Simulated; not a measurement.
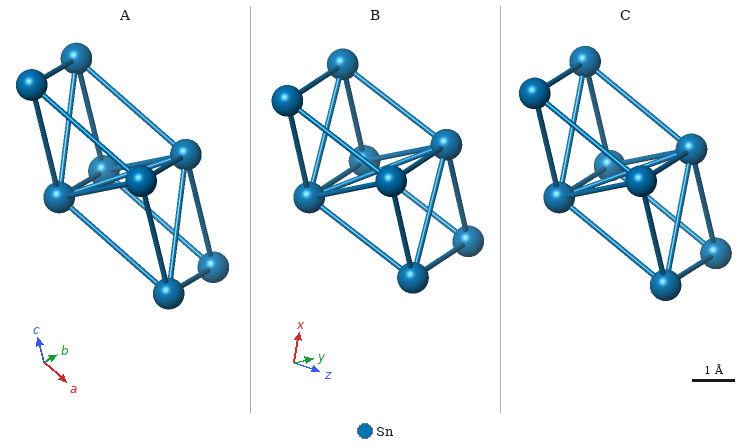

A crystal of Sn (Immm): the cell is strained in shear in the xz plane, with the atoms kept at their fractional coordinates. x, y and z are the Cartesian axes of the input. A ball-and-stick model of the cell of the calculation, seen slightly off an axis.

Level of theory: DFT r2SCAN, scalar-relativistic, plane waves, PAW. Set-up: plane-wave cutoff 500 eV; k-point mesh 20 × 20 × 20; occupations gaussian; smearing width 0.15 eV; no spin polarisation. Energies (free energies at the smearing named) are counted from the cell as listed in its source, which wasn't relaxed.

**Order these geometries by energy, lowest first.**

Lowest first: C (the strain 0.00, 0.0 meV/atom), B (the strain 0.1312, 16.2 meV/atom), A (the strain −0.15, 22.0 meV/atom). Over the whole scan: of the computed points the lowest is at the strain 0.00, 0.0 meV/atom. The unrelaxed reference is under a pressure of −2.2 GPa. The distortion takes the space group from Immm to C2/m. At the strain −0.15 the cell of the drawing goes a 3.406 → 3.586 Å, b 3.406 → 3.231 Å, c 3.406 → 3.586 Å, α 119.1° → 119.2°, β 117.2° → 120.6°, γ 93.3° → 93.2°.

Cost: 7 of the runs behind this (r2SCAN single point) took 82 s to 3.7 min of wall time each (median 2.6 min), on one thread of Intel Xeon at 2.5 GHz (Skylake/Cascade Lake). Launch command: `dft run input.yaml --threads 1 --pin off --max-ram 2560MiB --backend cpu --events-out ev --progress --plain --runs-dir out`. The hosts were shared, and the program was a development build.
